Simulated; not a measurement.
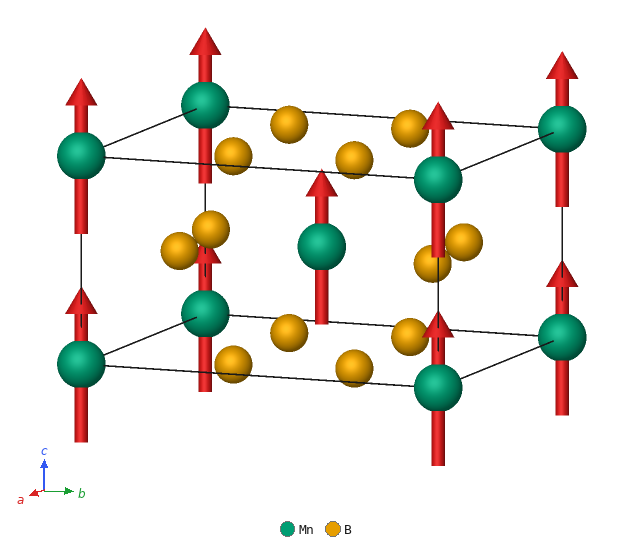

The figure gives a spheres-only picture of the atoms, viewed slightly off an axis. The lines enclose the simulation cell; boundary atoms appear with their images. Arrows are the site magnetic moments above 0.25 μB (those induced on non-metal atoms are left out); longer means larger, and red and blue are up and down (without spin-orbit coupling the axis itself is arbitrary).

This is the state reached for MnB$_{4}$. Method used: DFT PBE, scalar-relativistic, plane waves, PAW. It ran with 420 eV cutoff, k-point mesh 8×8×12, Gaussian smearing of 0.1 eV, collinear spins.

Describe the magnetic state.

Ferromagnetic (within this cell). Site moments: 2 Mn +0.5 μB. The net spin moment of the whole cell is 1.2 μB.

Origin of the cell: a structure listed in the Materials Project. A relaxation with DFT PBE, scalar-relativistic, plane waves, PAW gave the geometry drawn.

The PBE cell relaxation behind this (10 atoms in its input) took 8.3 min of wall time on one thread of Intel Xeon Platinum 8488C (Sapphire Rapids), with a peak memory of 0.94 GiB. The host was shared with other jobs. The program was a development build.
